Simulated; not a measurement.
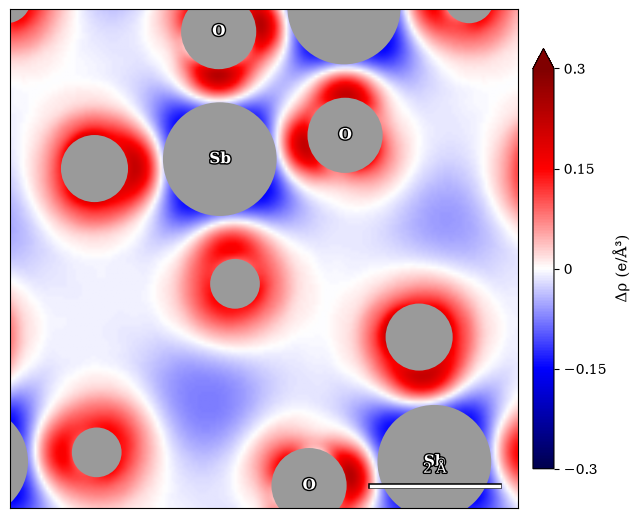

HgSb2O6. Density of the crystal less the sum of free-atom densities: a map on the (111) plane of the conventional cell, with grey discs over the atomic cores. Cores are masked to 0.9 Å (Hg), 0.9 Å (Sb) and 0.6 Å (O).

Space group P-31m; not relaxed (largest force 0.5 eV/Å); the calculation finds a residual pressure of about 7 GPa at this fixed cell. The cell comes from a database of computed structures, not from a measurement.

These are results of DFT PBE, scalar-relativistic, plane waves, PAW, not measurements.

In a PAW calculation such maps are meaningful between the atoms, not at the nuclei.

```yaml
crystal:
  lattice:
    - [5.29776, 0.00000, 0.00000]
    - [-2.64888, 4.58800, 0.00000]
    - [0.00000, 0.00000, 4.92415]
  atoms:
    - { symbol: Hg, position: [0.00000, 0.00000, 0.00000] }
    - { symbol: Sb, position: [0.33333, 0.66667, 0.50000] }
    - { symbol: Sb, position: [0.66667, 0.33333, 0.50000] }
    - { symbol: O, position: [0.00000, 0.62884, 0.72003] }
    - { symbol: O, position: [0.00000, 0.37116, 0.27997] }
    - { symbol: O, position: [0.37116, 0.37116, 0.72003] }
    - { symbol: O, position: [0.62884, 0.62884, 0.27997] }
    - { symbol: O, position: [0.37116, 0.00000, 0.27997] }
    - { symbol: O, position: [0.62884, 0.00000, 0.72003] }
```

> Describe the bonding charge.

O–Sb (1.99 Å): Δρ is +0.05 e/Å³ at the midpoint (close to a masked core, so read it with care).
Hg–O (2.40 Å): Δρ is −0.03 e/Å³ at the midpoint, so little or no bond charge builds up halfway (this contact isn't in the plane drawn).
Sb–Sb (3.06 Å): Δρ is −0.04 e/Å³ at the midpoint.
Over the whole cell, outside the masked cores, the largest gain lies at the edge of the masked core of O, and the largest loss lies at the edge of the masked core of Sb.
In all about 0.32 e an atom is rearranged against the free atoms.
Bader charges: Hg +1.18, Sb +2.90 and O −1.16 e.

> Metal or insulator at this level?

It is gapped, with a Kohn–Sham gap of 0.69 eV on the k-point mesh.

The run behind this (9 atoms in its input) took 89 s of wall time on one thread of Arm Neoverse V1, with a peak memory of 0.54 GiB. Launch command: `dft run input.yaml --threads 1 --pin off --max-ram 3072MiB --backend cpu --events-out ev --progress --plain --runs-dir out`. The host was shared, and the program was a development build.
